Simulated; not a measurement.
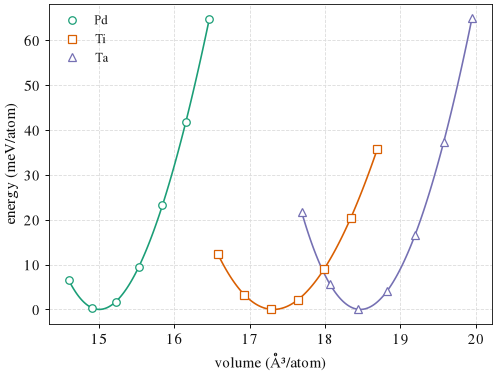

The picture above shows the energy against volume, with one curve for each element, for Pd, Ta and Ti (all in space group P6_3/mmc (No. 194)).

Calculation: plane-wave DFT, no spin polarisation; energies at scaled volumes of the given cell, shape and fractions fixed, counted from the fit's minimum, third-order Birch-Murnaghan fit. Level: r2SCAN.

occupations Fermi–Dirac; smearing width 0.05 eV; potentials built-in PAW; wave cutoff 500 eV; density cutoff 2000 eV.

Settings that differ: Pd: k mesh 11×11×6; Ti: k mesh 10×10×6; Ta: k mesh 11×11×5.

Order the curves by fitted equilibrium volume, smallest first.

Answer. Pd 15.006, Ti 17.316, Ta 18.467 Å³/atom.

Order the curves by fitted bulk modulus, smallest first.

Answer. Ti 117.7, Pd 179.6, Ta 198.3 GPa.

Note: the atomic fractions, and in a volume scan the shape, are frozen while scaling, which makes layered, chain and framework solids too stiff.

Timing: 3 timed runs behind this (r2SCAN equation of state; inputs of 2 atoms) took 9 to 18 s of wall time each, on 2 threads of AMD EPYC 7R43 (Zen 3) or Intel Xeon 6975P-C (Granite Rapids). The hosts were shared with other jobs. The program was a development build.
